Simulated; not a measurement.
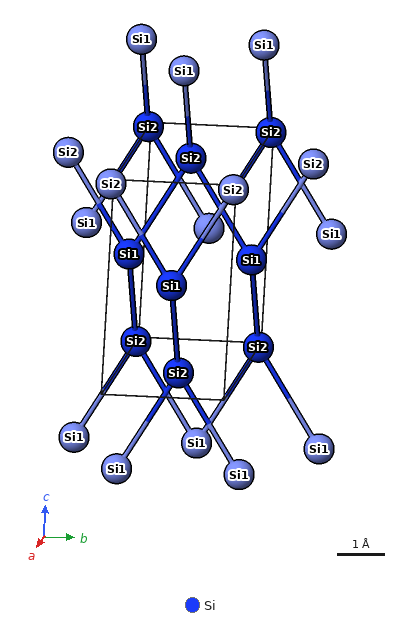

Fig. 1: The input geometry of run 1 (ball-and-stick view of the cell 2 times as large as that of the calculation, set on its symmetry axes, seen slightly off an axis; neighbours outside the cell are drawn fainter; atoms are numbered from 1 in the order of the input).

# Si: a failed or faulty run and its cure

System: Si (C2/m, 2 atoms in the cell).
Method of run 1: DFT, PBE, dispersion d3bj, plane waves, PAW.

The structure derives from a Materials Project entry. Text and figures count atoms from 1; the logs count them from 0 in places.

**The input, run 1**
```yaml
crystal:
  lattice:
    - [0.0, -1.9005204428, -1.9005204428]
    - [-1.9005204428, 0.0, -1.9005204428]
    - [1.9005204428, 1.9005204428, -3.8010408856]
  atoms:
    - { symbol: Si, position: [0.424811644, 0.650360755, 0.500015957] }
    - { symbol: Si, position: [0.075188356, -0.150360755, -1.5957e-05] }
basis:
  ecutwfc: 420
  ecutrho_ratio: 0
kpoints:
  mp_grid: { grid: [24, 24, 26] }
hamiltonian:
  xc: pbe
  dispersion: d3bj
scf:
  occupations: { method: gaussian, width: 0.15 }
  max_iter: 80
output:
  forces: true
  eigenvalues: true
  stress: true
```

Launched with:
```bash
dft run input.yaml --threads 2 --pin off --max-ram 5120MiB --backend cpu --events-out ev --progress --plain --runs-dir out
```

Hardware: 2 threads of Intel Xeon @ 2.70GHz, 189 GiB of memory available, shared host.

**Output (run 1)**
```
Error: invalid value for `basis.ecutrho_ratio`: must be in [1, 1024]; got 0
```

### What should be changed in this input?

The input was spoiled on purpose: a density cutoff under the waves' (`basis.ecutrho_ratio`). The density grid cannot represent the products of the waves. The program refused the input: “invalid value for `basis.ecutrho_ratio`: must be in [1, 1024]; got 0”

A run of the same system that converges differs from this input as follows (lines with − go, lines with + come):
```diff
-  ecutrho_ratio: 0
-  max_iter: 80
```

**Output, shortened to warnings, some set-up lines, iterations and results (run 2)**
```
Warning: crystal.symmetry: narrowed to the stabiliser of the k-point mesh — unitary ops 4 → 2; excluded 2 operations that carry a point of the 24×24×26 mesh (shift [0, 0, 0]) off the mesh (the run samples exactly the mesh kpoints.mp_grid names, as under crystal.symmetry.detect: false, and its converged state has the mesh's symmetry, not the crystal's; ε∞, the Born charges and the force constants …
Basis set: ecut = 420 eV, 549 PW (Γ), exchange–correlation on 36×36×64 points (8 copies of the dense FFT grid, shifted against one another)
Symmetry: 2 space group operations
k-points: 7492 of 14976
Initial density: superposition of atomic densities (neutral atoms: chi_scale 0, normalization atom), corrected by the library's trained network
[...]
SCF iter   1: F=—  HF=-1271.402908 eV  |F-HF|=—  |Δ(HF+E_count)|=         —  Δρ=2.47e-3  dr2=1.14e-3  ethr=1.77e-3  ⟨swp⟩=5.0  Hψ=451278  notcnv=0
SCF iter   2: F=—  HF=-1271.403048 eV  |F-HF|=—  |Δ(HF+E_count)|=   1.40e-4  Δρ=1.48e-3  dr2=4.08e-4  ethr=1.42e-5  ⟨swp⟩=1.4  Hψ=124053  notcnv=0
SCF iter   3: F=—  HF=-1271.403104 eV  |F-HF|=—  |Δ(HF+E_count)|=   5.58e-5  Δρ=1.11e-4  dr2=1.01e-5  ethr=5.11e-6  ⟨swp⟩=1.7  Hψ=76273  notcnv=0
SCF iter   4: F=—  HF=-1271.403100 eV  |F-HF|=—  |Δ(HF+E_count)|=   4.35e-6  Δρ=6.04e-5  dr2=9.63e-7  ethr=1.26e-7  ⟨swp⟩=2.0  Hψ=77176  notcnv=0
SCF iter   5: F=-1271.403100 eV  HF=-1271.403100 eV  |F-HF|=8.39e-9  |Δ(HF+E_count)|=   1.85e-7  Δρ=9.45e-6  dr2=1.34e-8  ethr=1.20e-8  ⟨swp⟩=2.3  Hψ=78720  notcnv=0
SCF iter   6: F=-1271.403100 eV  HF=-1271.403100 eV  |F-HF|=5.05e-10  |Δ(HF+E_count)|=   9.19e-9  Δρ=2.63e-6  dr2=1.14e-9  ethr=1.68e-10  ⟨swp⟩=2.8  Hψ=213106  notcnv=0
SCF 1 converged in 6 iterations: F = -1271.403100 eV  dr2 = 1.14e-9
SCF converged after 6 iterations
Free energy (F): -1271.403100 eV
Harris-Foulkes:  -1271.403100 eV  (|F-HF|=5.05e-10)
Internal energy: -1271.392715 eV  (E = F + TS)
E sigma→0 (E₀):  -1271.397908 eV
Entropy (-TS):   -0.010385 eV (-5.193 meV/atom)
Fermi energy:    11.423661 eV
--- Per-component energies (eV) ---
  E_band       = 44.065124
  E_kinetic    = 84.970070
  E_local      = 6.977165  (includes V_loc(G=0)·N_el)
  E_nonlocal   = 51.170192
  E_hartree    = 1.076881
  E_xc         = -113.174218
  E_vxc        = -97.177716  (∫ρ·V_xc dr)
  E_paw        = -1024.560487  (= ΣΔE_a)
  E_vpaw       = -4.028360  (= ΣTr[D̂ρ^β])
  E_aug_tail   = 0.000014  (compensation charges beyond the density's cutoff)
  E_ewald      = -276.946476
  E_disp       = -0.905856  (pairwise vdW)
  E_smearing   = -0.010385  (= −TS)
  E_closure    = 0.000000  (closes the sum)
  Σ components = -1271.403100   (vs F -1271.403100, Δ=0.00e0)
--- Forces (eV/Å), atoms counted from 1 ---
  atom   1  Si    -0.17125211    -0.35770204     0.35694450
  atom   2  Si     0.17125211     0.35770204    -0.35694450
  max |Σ_I F_I| component: 0.00e0 eV/Å
--- Stress (GPa, compression-positive) ---
        1.359497       3.614130      -3.642022
        3.614129       3.808801      -3.994367
       -3.642022      -3.994367       3.898998
  P = ⅓ Tr σ = 3.0224 GPa (30.224 kbar)
```

**The two runs side by side**

| quantity | run 1 | run 2 |
| --- | --- | --- |
| outcome | refused | converged |
| free energy per atom (eV) | – | −635.7016 |
| gap on the mesh (eV) | – | 0.00 |
| pressure (GPa) | – | 3.02 |
| volume per atom (Å³) | – | 13.73 |
| largest force (eV/Å) | – | 0.534 |
| SCF iterations | – | 6 |
| irreducible k-points | – | 7492 |
| plane waves at Γ | – | 549 |

Notes on run 2: The program warns: the k-point mesh lowers the symmetry that the run can use.
